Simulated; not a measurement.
# Calculations on Ge2Pt

**1. Relaxation**

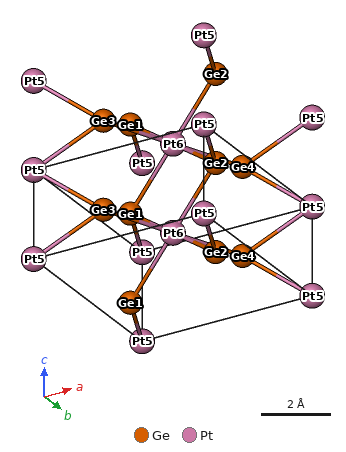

Starting structure of solid Ge2Pt (set up in Pnnm). Style: ball-and-stick. Shown: the cell of the calculation, repeated 1 × 1 × 2 with one cell outlined, from a free direction.

Computed with DFT PBEsol, scalar-relativistic, plane waves, PAW.

Input
```yaml
crystal:
  lattice:
    - [5.779, 0.0, 0.0]
    - [0.0, 6.197, 0.0]
    - [0.0, 0.0, 2.914]
  atoms:
    - { symbol: Ge, position: [0.17, 0.625, 0.0] }
    - { symbol: Ge, position: [0.83, 0.375, 0.0] }
    - { symbol: Ge, position: [0.33, 0.125, 0.5] }
    - { symbol: Ge, position: [0.67, 0.875, 0.5] }
    - { symbol: Pt, position: [0.0, 0.0, 0.0] }
    - { symbol: Pt, position: [0.5, 0.5, 0.5] }
basis:
  ecutwfc: 420
kpoints:
  mp_grid: { grid: [6, 6, 12] }
hamiltonian:
  xc: pbesol
scf:
  occupations: { method: gaussian, width: 0.1 }
output:
  forces: true
  stress: true
  eigenvalues: true
relax:
  adjacent_minimum: "off"
  f_tol: 0.005
  max_steps: 80
  cell: { stress_tol: 0.05 }
```

Command:
```bash
dft run input.yaml --threads 1 --pin off --max-ram 2560MiB --backend cpu --events-out ev --progress --plain --runs-dir out
```

Question: Predict the outcome.

Answer: The largest moves relative to the cell, 0.027 Å, are those of Ge1, Ge2, Ge3 and Ge4. Ge4 goes along [−1 −1 0]. Pt stays in place. The drawn cell changes as follows: a 5.779 → 5.775 Å (−0.1 %), b 6.197 → 6.209 Å (+0.2 %), c 2.914 → 2.919 Å (+0.2 %); the volume changes by +0.3 %. Near-neighbour distances that change, for instance: Ge1–Pt5 2.523 → 2.501 Å, Ge1–Pt6 2.522 → 2.542 Å. The space group stays Pnnm (No. 58). The energy falls by 14.5 meV per cell of the calculation in 4 accepted moves (5 points after the start). Largest force component: 0.21 eV/Å at the start, 0.00077 eV/Å at the end. The pressure goes from 0.76 to 0.00 GPa. The SCF was repeated once at an unchanged geometry on a basis and grid sized afresh for the cell, which shifted the energy by 0.1 meV per cell of the calculation at most. The run took 4.3 min on 1 thread of Intel(R) Xeon(R) Platinum 8259CL CPU @ 2.50GHz (Skylake/Cascade Lake), with other jobs on the host, peak memory 0.78 GiB.

**2. Relaxation**

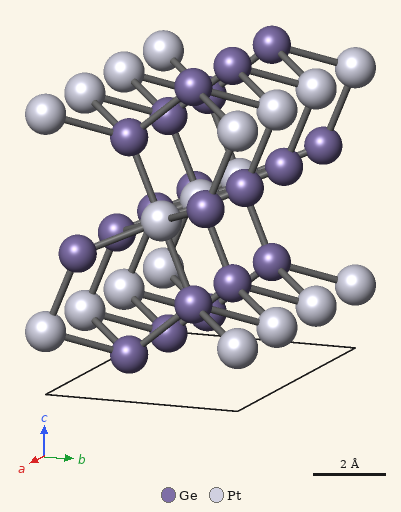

A slab of composition Ge$_{2}$Pt (cut from the Pnnm phase), before the relaxation. The picture is a ball-and-stick view of the 3 × 1 repeat of the cell, outlined in the plane, without the vacuum, seen slightly off an axis.

Case: (0 1 0) slab, atoms relaxed. The slab is the (0 1 0) face of Ge2Pt.

The calculation used DFT PBEsol, scalar-relativistic, plane waves, PAW.

Input
```yaml
crystal:
  lattice:
    - [2.919422138, 0.0, 0.0]
    - [0.0, 5.7749617869, 0.0]
    - [0.0, 0.0, 22.8030154306]
  atoms:
    - { symbol: Ge, position: [0.5, 0.3329427126, 0.328903869] }
    - { symbol: Pt, position: [0.0, 0.0, 0.3638514131] }
    - { symbol: Ge, position: [0.5, 0.6670572874, 0.3987989573] }
    - { symbol: Ge, position: [0.0, 0.1670572874, 0.4650524559] }
    - { symbol: Pt, position: [0.5, 0.5, 0.5] }
    - { symbol: Ge, position: [0.0, 0.8329427126, 0.5349475441] }
    - { symbol: Ge, position: [0.5, 0.3329427126, 0.6012010427] }
    - { symbol: Pt, position: [0.0, 0.0, 0.6361485869] }
    - { symbol: Ge, position: [0.5, 0.6670572874, 0.671096131] }
basis:
  ecutwfc: 420
kpoints:
  mp_grid: { grid: [12, 6, 1] }
hamiltonian:
  xc: pbesol
scf:
  occupations: { method: gaussian, width: 0.1 }
output:
  forces: true
  eigenvalues: true
  write_density: true
  write_potential: true
  elf: true
  volumetric_format: npy
relax:
  adjacent_minimum: "off"
  f_tol: 0.02
  max_steps: 60
efield:
  axis: 3
  dipole_correction: true
  ramp_width: 0.04
```

Command:
```bash
dft run input.yaml --threads 1 --pin off --max-ram 2560MiB --backend cpu --events-out ev --progress --plain --runs-dir out
```

Question: What does the optimiser find from here?

Answer: After 3 geometry steps the energy has fallen by 0.117 eV per cell of the calculation. The largest force component goes from 0.57 to 0.0078 eV/Å. The largest moves, 0.12 Å, are those of Ge1 and Ge9. Ge9 goes at 82° to the normal (−c side). By element the largest moves are Ge 0.12 Å, Pt 0.12 Å. The lattice vectors keep their values. Some distances before and after: Ge6–Pt8 2.501 → 2.440 Å, Ge1–Pt2 2.542 → 2.506 Å, Ge3–Pt5 2.501 → 2.537 Å, Ge4–Ge6 2.503 → 2.532 Å. Among the angles between lasting bonds that change: Ge1–Pt2–Ge3 180.0° → 173.2°, Ge3–Pt2–Ge4 90.1° → 95.9°, Ge1–Ge3–Pt2 112.5° → 117.9°. Cost: 6.9 min on 1 thread of Intel(R) Xeon(R) Platinum 8259CL CPU @ 2.50GHz (Skylake/Cascade Lake), with other jobs on the host, peak memory 0.99 GiB.

Step by step:

| step | E − E(0), meV/atom | largest force component, eV/Å |
| --- | --- | --- |
| 0 | 0.00 | 0.5683 |
| 1 | -12.71 | 0.1207 |
| 2 | -12.99 | 0.0259 |
| 3 | -13.00 | 0.0078 |

The end point in the same view:

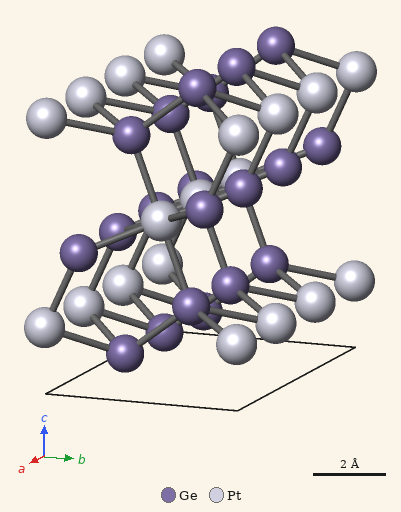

**3. A change**

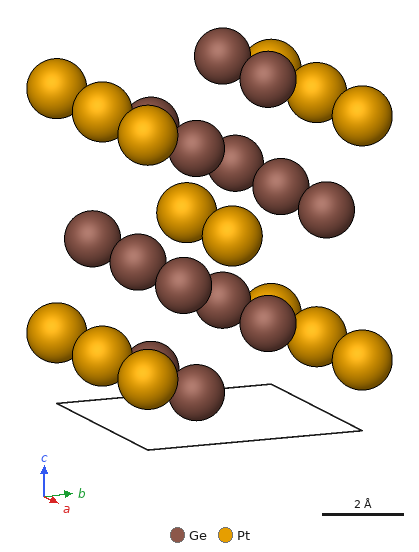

This is a (0 1 0) slab of Ge₂Pt as cut from the relaxed bulk. Style: spheres-only. Shown: the 2 × 1 repeat of the cell, outlined in the plane, without the vacuum, slightly off an axis.

Computed with DFT PBEsol, scalar-relativistic, plane waves, PAW. Set-up: plane-wave cutoff 420 eV; occupations gaussian; smearing width 0.1 eV; no spin polarisation. The k-mesh is chosen for each cell (12×6×6, 12×6×1).

Change: The atoms of the slab are relaxed at the bulk's in-plane cell.

Question: What is the effect?

Answer: The surface energy (mean of the two faces) falls from 1.38 to 1.33 J/m². The top spacing, between the Ge and Pt planes, goes from 0.80 to 0.89 Å (+12.0 %), the bottom one (Ge to Pt) from 0.80 to 0.89 Å (+12.0 %). The lattice vectors keep their values. The largest moves relative to the layer's centre, 0.12 Å, are those of Ge atoms. Largest moves by element: Ge 0.12 Å, Pt 0.12 Å. Among the bonded contacts that change: Ge–Pt 2.501 → 2.440 to 2.537 Å, Ge–Pt 2.542 → 2.506 to 2.519 Å, Ge–Ge 2.503 → 2.498 to 2.532 Å.

The changed structure in the same view:

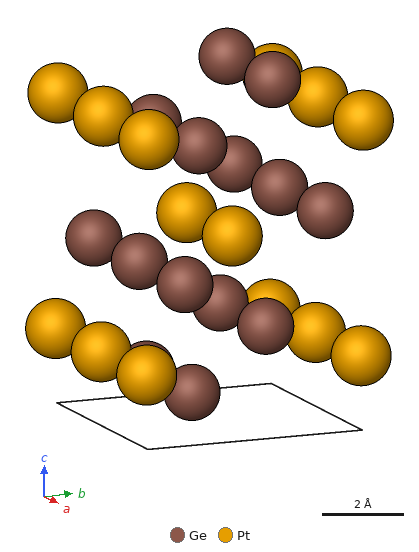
